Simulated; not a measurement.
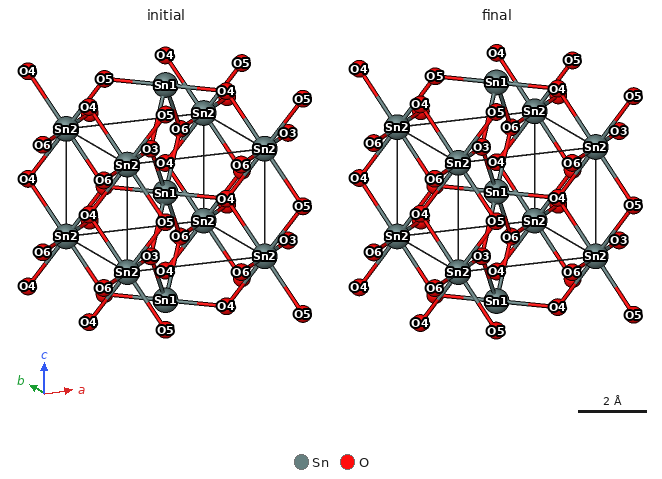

The structure of solid SnO2 (set up in P4_2/mnm) before (left) and after (right) a relaxation, at one scale.

Style: ball-and-stick. Shown: the cell of the calculation, slightly off an axis.

Case: biaxial strain in the a-b plane of -6.0 %; c and atoms relaxed.

Level of theory: DFT r2SCAN, scalar-relativistic, plane waves, PAW. (plane-wave cutoff 500 eV; k-point mesh 6 × 6 × 8; occupations gaussian; smearing width 0.02 eV; no spin polarisation; cell relaxed at fixed a, b, gamma; force threshold 0.008 eV/Å; at most 40 steps)

Describe what moved and what it gained.

After 3 accepted moves (4 points after the start) the energy has fallen by 4.4 meV per atom. The largest force component goes from 0.15 to under 0.0001 eV/Å. The pressure goes from 20.09 to 15.04 GPa. At 1 point the geometry stayed and the basis and grid were re-selected for the new cell (energy shift of 0.1 meV per atom at most each time). The largest moves relative to the cell, 0.009 Å, are those of O3, O4, O5 and O6. O3 goes along [1 1 0]. Sn stays in place. The drawn cell changes as follows: a = b unchanged at 4.474 Å, c 3.316 → 3.369 Å (+1.6 %); the volume changes by +1.6 %. Among the contacts that change: Sn1–O3 2.058 → 2.074 Å, Sn1–O4 1.944 → 1.954 Å. The space group stays P4_2/mnm (No. 136).

Timing: the r2SCAN cell relaxation behind this (6 atoms in its input) took 2.2 min on one thread of Intel Xeon at 2.5 GHz (Skylake/Cascade Lake), with a peak memory of 0.58 GiB. Command: `dft run input.yaml --threads 1 --pin off --max-ram 2560MiB --backend cpu --events-out ev --progress --plain --runs-dir out`. The host was shared with other jobs. The program was a development build.
